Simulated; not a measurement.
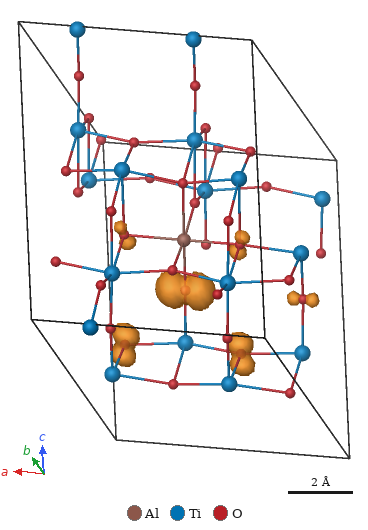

*Al on a titanium site in TiO2 (48-site supercell, relaxed). Spin density (up less down): orange surfaces at +0.08, none at −0.08 e/Å³, in the supercell (defect at the centre) seen at an oblique angle.*

Host space group C2/m; k mesh 2×2×1, Gaussian smearing of 0.05 eV; spin-polarised. The host cell comes from a database of computed structures, not from a measurement. Periodic copies of the defect are only 7.5 Å apart, so its states may overlap. The defect started at one place with small seeded moments; other sites and spin states weren't tried.

Method: DFT PBE, scalar-relativistic, plane waves, PAW.

Core electrons are frozen (PAW), so the fields are smoothed inside the atomic spheres.

What does the spin density show?

Answer. The supercell carries 1.0 μB.
The unpaired spin is localised: about 85 % of it stands above the even share that like atoms far from the site hold, and about 65 % lies on the seven atoms within 2.1 Å of the site, out of 48. The largest shares are on one O atom 1.9 Å from the site (50 %), two O atoms 4.2 Å from the site (30 % together), two O atoms 1.9 Å from the site (10 % together) and one O atom 4.2 Å from the site (under 10 %).
Shares are sums over atomic cells sized by the Bader volumes.

Run times: 3 timed runs behind this (inputs of 48 atoms) took 6.3 s to 2 min of wall time each, on 4 threads of Intel Xeon 6975P-C (Granite Rapids). Launch command: `dft run input.yaml --threads 4 --pin off --max-ram 10240MiB --backend cpu --events-out ev --progress --plain --runs-dir out`. The machines were shared with other jobs. The program was a development build.
